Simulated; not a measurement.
# MnO: what the fields show

```
Mn O
1.0
     3.43352    0.00000    0.00000
    -1.71676    2.97351    0.00000
     0.00000    0.00000    5.41473
Mn O
2 2
Direct
  0.33333 0.66667 0.99994
  0.66667 0.33333 0.49994
  0.33333 0.66667 0.38649
  0.66667 0.33333 0.88649
```

Space group P6₃mc; the SCF solution may not be the lowest one; the program warned that another magnetic order may lie lower; spin-polarised.

All numbers below come from DFT PBE, scalar-relativistic, plane waves, PAW.

The density is the valence pseudo-density of a PAW calculation; it isn't the true density close to the nuclei.

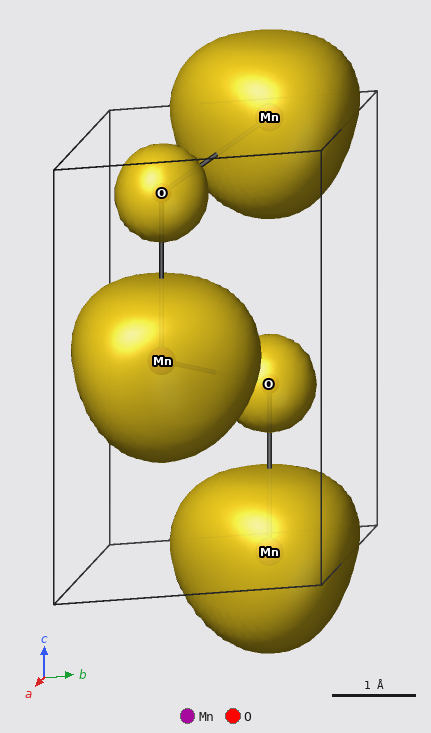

Figure 1. Isosurface of the spin density (up minus down) at +0.08 e/Å³ (yellow), seen slightly off an axis. Sticks mark near contacts.

Q: Where is the spin, and how is it ordered?

A: The largest spin moments sit on Mn: +4.0 μB (×2) in one cell of 4 atoms, with smaller moments on O (up to +0.22 μB): parallel main moments (a ferromagnetic arrangement) in this solution. The cell of the calculation (4 atoms) carries 10.0 μB of net spin moment.

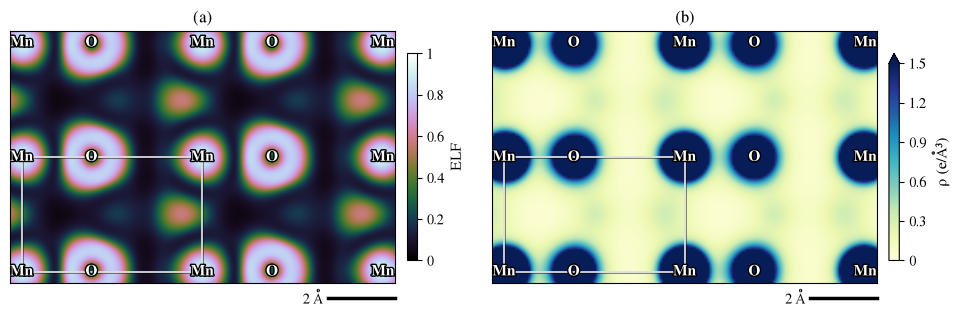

Figure 2. (a) electron localisation function; (b) valence electron density on the (11̄0) plane of the conventional cell.

Q: What does the map show?

A: Atoms in the plane: Mn and O. Mn–O (2.09 Å): the density is about 0.49 e/Å³ at the midpoint; the ELF peaks at about 0.85 in the valence shell of O, 0.6 Å from its nucleus, and is about 0.15 at the midpoint: no localised pair shows between them. Between the atoms the lowest density in this plane is 0.04 e/Å³. The features right at Mn lie inside the PAW spheres, where the map follows smoothed inner orbitals and isn't to be read closely.

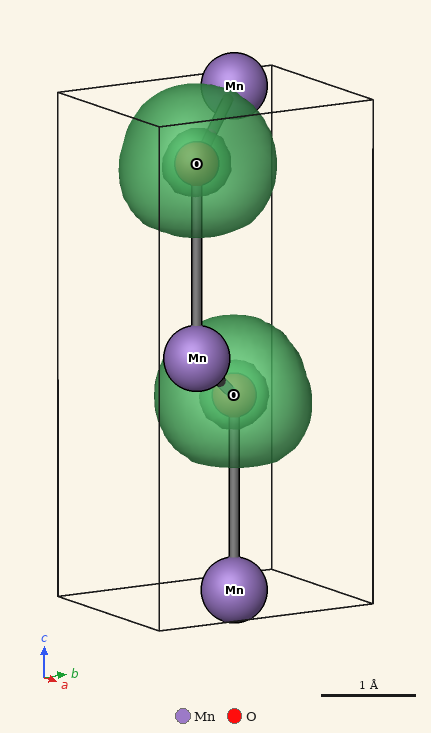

Figure 3. Isosurface of the ELF at 0.7 (green), seen slightly off an axis. Core shells and regions of very low density are left out. Sticks mark near contacts.

Q: What do the ELF domains correspond to?

A: The surface consists of two regions wrapped around O (the valence shell of each), counted in one cell of 4 atoms. Any copies at cell faces, edges or corners count once. Along the contacts the grid gives the following. Mn–O (2.08 Å): the ELF peaks at about 0.85 in the valence shell of O, 0.6 Å from its nucleus, and is about 0.15 at the midpoint: no shared electron pair shows on this line.
